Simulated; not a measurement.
A periodic structure is given below.

```cif
data_structure
_symmetry_space_group_name_H-M 'F m -3 m'
_symmetry_Int_Tables_number 225
_cell_length_a 6.1774
_cell_length_b 6.1774
_cell_length_c 6.1774
_cell_angle_alpha 90.000
_cell_angle_beta 90.000
_cell_angle_gamma 90.000
_cell_volume 235.73
loop_
_atom_site_label
_atom_site_type_symbol
_atom_site_symmetry_multiplicity
_atom_site_Wyckoff_symbol
_atom_site_fract_x
_atom_site_fract_y
_atom_site_fract_z
_atom_site_occupancy
Ca1 Ca 4 a 0.00000 0.00000 0.00000 1
Zn1 Zn 4 b 0.50000 0.00000 0.00000 1
```

Q: Characterise the structure given above.

A: It has the composition CaZn. The atoms follow space group Fm-3m (No. 225); the Bravais lattice is face-centred cubic. Type of structure: rock salt (NaCl type). It has 8 atoms to the cell (4 Ca, 4 Zn). Ca is linked to six Zn in an octahedral arrangement at 3.09 Å. Zn sits among six Ca in an octahedral arrangement at 3.09 Å. The bonds build a three-dimensional framework.

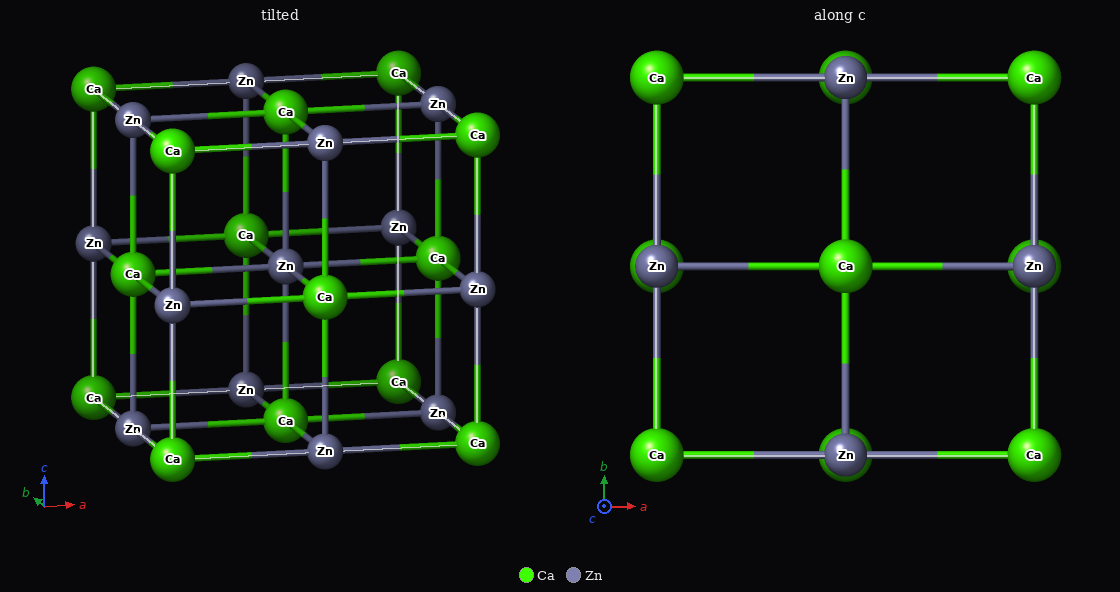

This ball-and-stick model is shown slightly off an axis and along the c axis. The lines enclose the conventional unit cell; boundary atoms appear with their images.

The initial geometry was a structure listed in the Materials Project. Earlier steps of the study may have refined or changed the cell and positions. A calculation with the program used it as input.

Cost: the LDA single point behind this (2 atoms in its input) took 2.4 s on one thread (processor not recorded). The program was a development build.
